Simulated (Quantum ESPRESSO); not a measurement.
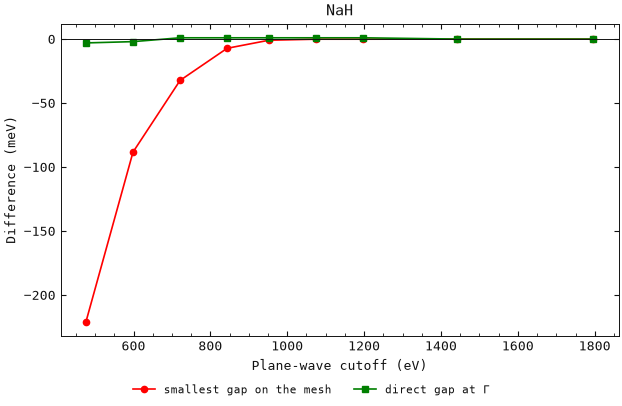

Gaps of rocksalt NaH, space group Fm-3m (No. 225), 2 atoms in the primitive cell (cubic a = 4.880 Å) as the plane-wave cutoff is raised, all else fixed. The plot shows differences from the last run. Method: PBEsol, PseudoDojo 0.4 SR PBEsol stringent, no spin polarisation, no spin-orbit coupling, 9×9×9 k mesh, Fermi-Dirac smearing of 0.05 eV (Quantum ESPRESSO 7.5).

Which plane-wave cutoff is enough for 10 meV?

Answer. The smallest gap on the mesh starts −221 meV from the last run and stays within 10 meV of it from 843.6 eV on. The direct gap at Γ stays within 10 meV of the last run throughout.

```
plane-wave cutoff  smallest gap on the mesh (eV)  direct gap at Γ (eV)
         476.2 eV                          3.604                13.788
         598.6 eV                          3.737                13.789
         721.1 eV                          3.793                13.792
         843.6 eV                          3.818                13.792
         952.4 eV                          3.824                13.792
          1075 eV                          3.825                13.792
          1197 eV                          3.825                13.792
          1442 eV                          3.825                13.791
          1796 eV                          3.825                13.791
```

LDA, GGA and most meta-GGA functionals understate gaps.

Time and hardware: 9 timed runs behind this (PBEsol single point; inputs of 2 atoms) took 2 to 16 s of wall time each (median 6.8 s), on one thread of AMD EPYC 7B13 (Zen 3). Launch command: `OMP_NUM_THREADS=1 pw.x -in pw.in > pw.out`. The hosts were shared with other jobs.
